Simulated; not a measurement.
Read the following structure.

```
CELL_PARAMETERS angstrom
3.03115 0.00000 0.00000
0.00000 3.03115 0.00000
0.00000 0.00000 14.06020
ATOMIC_POSITIONS crystal
Al 0.00000 0.00000 0.00000
Al 0.50000 0.50000 0.30514
Al 0.00000 0.00000 0.19486
Ru 0.50000 0.50000 0.10563
Ru 0.00000 0.00000 0.39437
Al 0.50000 0.50000 0.50000
Al 0.00000 0.00000 0.80514
Al 0.50000 0.50000 0.69486
Ru 0.00000 0.00000 0.60563
Ru 0.50000 0.50000 0.89437
```

Question: Interpret the file: composition, symmetry and coordination.

Answer: The structure is one of Al3Ru2. Space group I4/mmm (No. 139), lattice body-centred tetragonal. Counting shared atoms by their share gives 6 Al, 4 Ru, or 10 atoms.

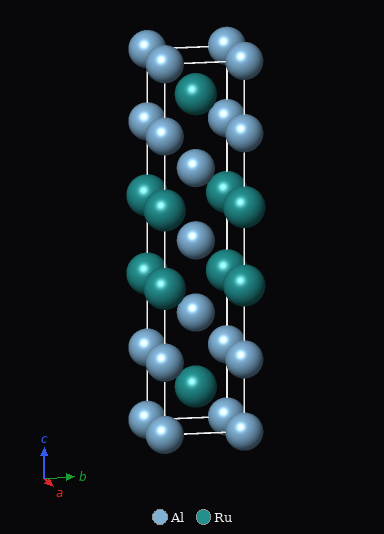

Spheres-only model, viewed slightly off an axis. Atoms at the boundary of the conventional unit cell (the box) are drawn once for each face, edge or corner they touch.

Origin of the cell: a structure listed in the Materials Project. Later steps of the study changed the cell or its atoms. The atoms were relaxed in a fixed cell with DFT r2SCAN, scalar-relativistic, plane waves, PAW.

At this level of theory the run's own cell isn't at rest (compressed, at 10 GPa), so its distances can differ from those at equilibrium, the more so the softer the solid.

Cost: the r2SCAN relaxation behind this (10 atoms in its input) took 3.7 min on one thread of Arm Neoverse V2, with a peak memory of 0.92 GiB. Command: `dft run input.yaml --threads 1 --pin off --max-ram 2560MiB --backend cpu --events-out ev --progress --plain --runs-dir out`. The host was shared with other jobs. The program was a development build.
